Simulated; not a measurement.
**Single-point calculation of MoSe2 (part 1 of 2)**

System: MoSe2 (3 atoms in the cell).
Method: DFT PBE+U, spin-orbit coupling, plane waves, PAW, Ueff = 2 eV on Mo atom 1 d.

The structure derives from an entry of the Crystallography Open Database. It belongs to a series of runs on one base structure; here: from atoms, default search. Figures and captions count atoms from 1; the log counts them from 0 in places.

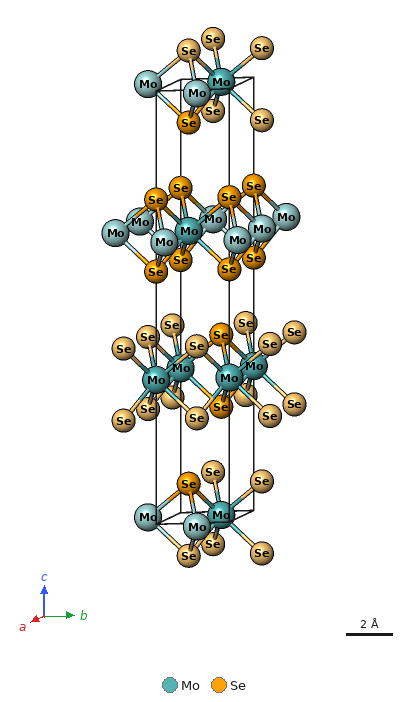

The structure as given in the input (ball-and-stick view of the cell 3 times as large as that of the calculation, set on its symmetry axes, seen slightly off an axis; neighbours outside the cell are drawn fainter). An atom can appear more than once, as a periodic image. Near neighbours in the periodic cell (some may lie outside the picture): Mo has 6 Se at 2.49 Å; Se has 3 Mo at 2.49 Å.

Results in brief

```json
{"quantity": "outcome", "value": "converged"}
{"quantity": "space group (tolerance 0.01 Å)", "value": "R3m (160)"}
{"quantity": "electrons treated", "value": "46"}
{"quantity": "free energy", "value": "−15895.1373 eV"}
{"quantity": "Fermi energy", "value": "12.941 eV"}
{"quantity": "gap on the k-point mesh", "value": "1.03 eV"}
{"quantity": "net moment of the cell", "value": "0.00 μB"}
{"quantity": "integrated absolute moment", "value": "0.00 μB"}
{"quantity": "pressure", "value": "7.59 GPa"}
{"quantity": "largest force (length of the vector)", "value": "1.110 eV/Å"}
{"quantity": "hardware", "value": "4 threads of Arm Neoverse V1, 24 GiB of memory available, shared host"}
{"quantity": "wall time", "value": "58 s (CPU time 3.8 min)"}
{"quantity": "peak memory", "value": "1 GiB"}
```

Remarks

Warnings of the run: some starting moments were not kept; the SCF threshold is looser than advised for the printed stress.

Input
```yaml
crystal:
  lattice:
    - [1.64600053, 0.95031885, 6.46399837]
    - [-1.64600053, 0.95031885, 6.46399837]
    - [0.0, -1.9006377, 6.46399837]
  atoms:
    - { symbol: Mo, position: [0.6667, 0.6667, 0.6667], spin: 2.0, spin_axis: [0.0, 0.0, 1.0] }
    - { symbol: Se, position: [0.2503666667, 0.2503666667, 0.2503666667] }
    - { symbol: Se, position: [0.4167, 0.4167, 0.4167] }
basis:
  ecutwfc: 420
  ecutrho_ratio: 4
kpoints:
  mp_grid: { grid: [7, 7, 7] }
hamiltonian:
  xc: pbe
  hubbard: { sites: [{ site: 0, l: d, u_eff: 2.0 }] }
scf:
  occupations: { method: gaussian, width: 0.05 }
output:
  forces: true
  stress: true
  eigenvalues: true
  populations: true
  hubbard: { sites: [{ site: 0, l: d }] }
  write_density: true
  write_potential: true
  elf: true
  volumetric_format: npy
magnetization:
  noncollinear: true
  spin_orbit: true
```

Command:
```bash
dft run input.yaml --threads 4 --pin off --max-ram 6144MiB --backend cpu --events-out ev --progress --plain --runs-dir out
```

Log
```
Warning: output.stress: scf.convergence.dr2_threshold = 1e-7 eV (the SCF's general default) is looser than the 3e-10 eV advised for a printed stress (1e-10 eV for each atom of the cell: 3). What an SCF threshold leaves in a stress goes as its square root, and in the free energy as the threshold itself, and one threshold admits the most on a small cell: of the crystals measured, under no hybrid functional and no lock of the moments, on runs that ended without the residual-converged pass, on stresses that held no estimate of that error, the worst erred by over 100 MPa in a component at 1e-7 eV an atom and by under 5 at 1e-10. Set scf.convergence.dr2_threshold to 3e-10 eV or tighter. The threshold is an SCF's pass mark: one that does not reach it within its budget of iterations ends unconverged, or closes short of it on a stop that the run arms, and scf.convergence.dr2_threshold's page says what that costs each kind of run
basis.fft_grid_basis auto: the FFT boxes are laid along the combinations [[1, -1, 0], [0, 1, 0], [0, -1, 1]] of the cell's own vectors, 3.292, 6.738 and 3.292 Å long. The dense box has 24×48×24 points. Along the cell's own vectors, as sized, it would have 48×48×48, 4.00 times as many. Of the 3 symmetry operations that the crystal satisfies within crystal.symmetry.tolerance (time reversal apart; of a slab, those that keep its plane) the dense box along the cell's own vectors carries 3, and the one as laid loses 2 of those. basis.fft_grid_basis: typed keeps the cell's own vectors: state it where this run's energies or levels are differenced outside the engine with another run's, or held beside a run that keeps those vectors. Those combinations have planes normal to reciprocal vector 3, as the cell's own vectors have. Each planar average written beside output.write_density, output.write_potential has a row for each plane of the box: 24. The volumetric files lie along those combinations, not along the cell's own vectors: a cube or XSF file states them, and fields.json those of NumPy files.
Mo: projections on atomic orbitals take those of the free atom [Ar 3d10] 4s2 4p6 4d5 5s1, of charge +0.00 (hamiltonian.pseudopotentials.projection_atoms); the dataset's partial waves leave at most 3.4e-8 of an orbital's norm unspanned inside its sphere
Se: projections on atomic orbitals take those of the free atom [Ar] 3d10 4s2 4p4, of charge +0.00 (hamiltonian.pseudopotentials.projection_atoms); the dataset's partial waves leave at most 1.8e-9 of an orbital's norm unspanned inside its sphere
Engine: dft, aarch64-unknown-linux-gnu
Pseudopotentials: kind: paw_fr
Pseudopotential: Mo, paw_fr, valence charge 14, recommended cutoff 420 eV (normal), Mo.paw#standard-fr
Pseudopotential: Se, paw_fr, valence charge 16, recommended cutoff 420 eV (normal), Se.paw#standard-fr
Functional definition: PBE
  parameter kappa = 0.804
  parameter beta = 0.06672455060314922
  exchange = pbe_x(kappa = kappa, mu = beta*pi^2/3)
  correlation = pbe_c(beta = beta)
Crystal: 3 atoms, lattice volume = 60.667 Å³
Basis set: ecut = 420 eV, 1209 PW (Γ), FFT grids on a1−a2, a2, −a2+a3, exchange–correlation on 48×96×48 points (8 copies of the dense FFT grid, shifted against one another)
Bands: 56, of which v1, the nominal top of the filled ones, is band 46 counted from 1 (45 counted from 0)
Symmetry: 3 space group operations + 3 with time reversal
Magnetic group: BNS 160.67 (UNI 1297), of the structure as read, at distance tolerance 3.9e-5 Å
k-points: 63 of 343 (time reversal used)
Projection manifold: j_resolved (fully-relativistic pseudo-atomic orbitals)
Non-local potential: Mo, projectors of the file, l = 0: 3, l = 1: 4, l = 2: 4, l = 3: 2
Non-local potential: Se, projectors of the file, l = 0: 2, l = 1: 4, l = 2: 6, l = 3: 2
PAW form: soft (Blöchl's): semilocal exchange-correlation on the pseudo side does not see the compensation charge
PAW one-centre angular grid: Mo, 590 points (default); XC on 64 Gauss nodes
PAW one-centre angular grid: Se, 590 points (default); XC on 96 Gauss nodes
Initial density: superposition of atomic densities (chi_scale 0.1, normalization cell)
Starting moments: Σ|m| = 2 μB on 1 of 3 sites
Initial wavefunctions: pseudopotential atomic-orbital guess
Functional: x = pbe(κ = 0.804, μ = 0.2195149727645171), c = pbe(β = 0.06672455060314922)
SCF iter   1: F=—  HF=-15895.227888 eV  |F-HF|=—  |Δ(HF+E_count)|=         —  Δρ=9.42e-2  dr2=3.81e0  dr2_m=1.23e0  ethr=3.10e-3  |M|=2.56e-2 ∫|m|=8.70e-1 μB  |m|>n=0.0e0 m-floor=0.0e0 τ_xc=1.1e-15 mc-row=0.0e0  β_m=0.30  ⟨swp⟩=7.9  Hψ=16058  notcnv=0  defer=24
preconditioner: auto → Resta (q_TF=auto, 2.605 Å⁻¹)  ε∞=5.7  [insulator: Δε(μ)=0.249 eV  Ē_g=9.318 eV  σ=0.050 eV  W_gap=0.67  n_scr=22 (ndim 8)  ℏωp=20.2 eV  f_vac=0.029  D(μ)=0.48/eV (n_scr^D=2)  ε∞_Penn≈5.7]
spin=Noncollinear: Resta preconditioning applied to the charge; magnetization (m_x, m_y, m_z) channels mix plain (no charge-response kernel on spin).
SCF iter   2: F=—  HF=-15894.899875 eV  |F-HF|=—  |Δ(HF+E_count)|=   3.28e-1  Δρ=6.74e-2  dr2=7.97e-1  dr2_m=6.31e-1  ethr=3.10e-3  |M|=1.54e-2 ∫|m|=8.00e-1 μB  |m|>n=0.0e0 m-floor=0.0e0 τ_xc=1.4e-4 mc-row=0.0e0  β_m=0.30  ⟨swp⟩=2.1  Hψ=5129  notcnv=0  defer=127
SCF iter   3: F=—  HF=-15894.931996 eV  |F-HF|=—  |Δ(HF+E_count)|=   3.21e-2  Δρ=4.96e-2  dr2=3.28e-1  dr2_m=3.42e-1  ethr=1.73e-3  |M|=4.67e-3 ∫|m|=6.99e-1 μB  |m|>n=0.0e0 m-floor=0.0e0 τ_xc=1.7e-4 mc-row=0.0e0  β_m=0.30  ⟨swp⟩=2.0  Hψ=4657  notcnv=0  defer=127
SCF iter   4: F=—  HF=-15894.977626 eV  |F-HF|=—  |Δ(HF+E_count)|=   4.56e-2  Δρ=3.77e-2  dr2=4.28e-2  dr2_m=1.97e-1  ethr=7.13e-4  |M|=1.70e-3 ∫|m|=5.79e-1 μB  |m|>n=0.0e0 m-floor=0.0e0 τ_xc=1.8e-4 mc-row=0.0e0  β_m=0.30  ⟨swp⟩=2.1  Hψ=5226  notcnv=0  defer=126
SCF iter   5: F=—  HF=-15895.033842 eV  |F-HF|=—  |Δ(HF+E_count)|=   5.62e-2  Δρ=2.85e-2  dr2=7.86e-3  dr2_m=1.13e-1  ethr=9.30e-5  |M|=1.39e-3 ∫|m|=4.92e-1 μB  |m|>n=0.0e0 m-floor=0.0e0 τ_xc=1.8e-4 mc-row=0.0e0  β_m=0.30  ⟨swp⟩=2.0  Hψ=4821  notcnv=0  defer=126
SCF iter   6: F=—  HF=-15895.071927 eV  |F-HF|=—  |Δ(HF+E_count)|=   3.81e-2  Δρ=2.21e-2  dr2=3.37e-3  dr2_m=6.78e-2  ethr=1.71e-5  |M|=1.08e-3 ∫|m|=4.10e-1 μB  |m|>n=0.0e0 m-floor=0.0e0 τ_xc=1.6e-4 mc-row=0.0e0  β_m=0.30  ⟨swp⟩=2.0  Hψ=5620  notcnv=0  defer=126
SCF iter   7: F=—  HF=-15895.094410 eV  |F-HF|=—  |Δ(HF+E_count)|=   2.25e-2  Δρ=1.71e-2  dr2=4.90e-4  dr2_m=4.08e-2  ethr=7.34e-6  |M|=8.61e-4 ∫|m|=3.45e-1 μB  |m|>n=0.0e0 m-floor=0.0e0 τ_xc=1.4e-4 mc-row=0.0e0  β_m=0.30  ⟨swp⟩=2.0  Hψ=5244  notcnv=0  defer=126
Mixer restart at iter 7: flushing history
spin-set hold released at iteration 7 (site moments contracting): the magnetisation degrees of freedom join the quasi-Newton model from the next iteration; the mixer history was flushed
SCF iter   8: F=—  HF=-15895.108822 eV  |F-HF|=—  |Δ(HF+E_count)|=   1.44e-2  Δρ=1.35e-2  dr2=2.04e-4  dr2_m=2.52e-2  ethr=1.06e-6  |M|=6.89e-4 ∫|m|=2.90e-1 μB  |m|>n=0.0e0 m-floor=0.0e0 τ_xc=1.1e-4 mc-row=0.0e0  β_m=0.61  ⟨swp⟩=2.0  Hψ=4640  notcnv=0  defer=126
SCF iter   9: F=—  HF=-15895.135578 eV  |F-HF|=—  |Δ(HF+E_count)|=   2.68e-2  Δρ=2.42e-3  dr2=3.09e-4  dr2_m=8.13e-4  ethr=4.44e-7  |M|=1.12e-4 ∫|m|=7.83e-2 μB  |m|>n=0.0e0 m-floor=0.0e0 τ_xc=1.9e-5 mc-row=0.0e0  β_m=0.80  ⟨swp⟩=3.0  Hψ=7790  notcnv=0  defer=126
SCF iter  10: F=—  HF=-15895.137204 eV  |F-HF|=—  |Δ(HF+E_count)|=   1.63e-3  Δρ=7.93e-4  dr2=7.64e-4  dr2_m=8.75e-5  ethr=4.44e-7  |M|=3.65e-5 ∫|m|=2.63e-2 μB  |m|>n=0.0e0 m-floor=0.0e0 τ_xc=2.6e-6 mc-row=0.0e0  β_m=0.76  ⟨swp⟩=2.4  Hψ=6638  notcnv=0  defer=126
SCF iter  11: F=—  HF=-15895.137294 eV  |F-HF|=—  |Δ(HF+E_count)|=   8.96e-5  Δρ=2.24e-4  dr2=8.25e-6  dr2_m=6.95e-6  ethr=4.44e-7  |M|=9.23e-6 ∫|m|=7.67e-3 μB  |m|>n=0.0e0 m-floor=0.0e0 τ_xc=2.8e-7 mc-row=0.0e0  β_m=0.86  ⟨swp⟩=2.0  Hψ=6344  notcnv=0  defer=126
SCF iter  12: F=—  HF=-15895.137313 eV  |F-HF|=—  |Δ(HF+E_count)|=   1.91e-5  Δρ=5.06e-5  dr2=2.85e-7  dr2_m=3.57e-7  ethr=1.79e-8  |M|=1.48e-6 ∫|m|=1.46e-3 μB  |m|>n=0.0e0 m-floor=0.0e0 τ_xc=2.1e-8 mc-row=0.0e0  β_m=0.86  ⟨swp⟩=2.0  Hψ=6271  notcnv=0  defer=126
SCF iter  13: F=—  HF=-15895.137313 eV  |F-HF|=—  |Δ(HF+E_count)|=   7.02e-7  Δρ=2.60e-5  dr2=3.86e-8  dr2_m=9.38e-8  ethr=2.17e-10  |M|=2.38e-7 ∫|m|=5.66e-4 μB  |m|>n=0.0e0 m-floor=0.0e0 τ_xc=5.0e-9 mc-row=0.0e0  β_m=0.93  ⟨swp⟩=16.1  Hψ=32945  notcnv=0
SCF iter  14: F=—  HF=-15895.137314 eV  |F-HF|=—  |Δ(HF+E_count)|=   2.92e-7  Δρ=8.18e-6  dr2=1.65e-9  dr2_m=9.32e-9  ethr=8.39e-11  |M|=9.48e-8 ∫|m|=1.70e-4 μB  |m|>n=0.0e0 m-floor=0.0e0 τ_xc=4.1e-10 mc-row=0.0e0  β_m=0.97  ⟨swp⟩=8.8  Hψ=25037  notcnv=0
SCF iter  15: F=—  HF=-15895.137314 eV  |F-HF|=—  |Δ(HF+E_count)|=   3.54e-8  Δρ=1.09e-6  dr2=2.96e-10  dr2_m=1.65e-10  ethr=3.59e-12  |M|=2.57e-8 ∫|m|=2.32e-5 μB  |m|>n=0.0e0 m-floor=0.0e0 τ_xc=8.0e-12 mc-row=0.0e0  β_m=0.98  ⟨swp⟩=7.9  Hψ=19828  notcnv=0
SCF iter  16: F=-15895.137314 eV  HF=-15895.137314 eV  |F-HF|=5.82e-11  |Δ(HF+E_count)|=  5.73e-10  Δρ=1.63e-7  dr2=3.64e-11  dr2_m=2.72e-12  ethr=1.00e-12  |M|=3.49e-9 ∫|m|=2.07e-6 μB  |m|>n=0.0e0 m-floor=0.0e0 τ_xc=3.5e-14 mc-row=0.0e0  ⟨swp⟩=6.4  Hψ=17093  notcnv=0
WARN: the starting moments were not kept: the SCF closed with an absolute magnetisation of 2.0e-6 μB, where they sum to 2 μB in size (1 site). That is at most 0.1 of that sum. Measured as dr2_m measures the in/out step, that magnetisation stands 6.2e-13 eV from none, at or under the dr2_threshold of 1.0e-7 eV: it is no larger than a step whose dr2_m would equal this threshold. The system may hold no moment; this SCF shows only that its start led to no more than that. To try another start: raise the starting moments (crystal.atoms[].spin, magnetization.per_species, magnetization.initial_magnetization, or on a non-collinear deck that types none of these the spinor_matrix: blocks that start its atoms; where the total moment is fixed, keep their sum and leave initial_magnetization as it is; typed ones take the place of any that the run laid by itself, positive ones on a crystal's lanthanoids without a Hubbard term where scf.initial_density.shell_occupations: [] is typed) or, if the notice of its spin-set hold's release reads "site moments contracting" or "site moments show no strong build", lengthen the hold (scf.mixing.spin_hold: { on: { confirm: 4 } }). Each may lead to a state that holds a moment. A second SCF, from the converged charge density, with the starting moments and any scf.initial_density.shell_occupations laid on it anew, would have followed, and was not run: the deck does not ask for one (magnetization.retry_lost_moments is false, the default). To let it run, set magnetization.retry_lost_moments: true and run the deck again, where that key's refused combinations let it; where memory then withholds it, that run's warning says so.
SCF 1 converged in 16 iterations: F = -15895.137314 eV  dr2 = 3.64e-11
  greatest PAW one-centre occupation: 0.999 electrons in one spin orbital (limit 2), on the Se atom at site 1 (counted from 0), in its partial waves of l = 2
```
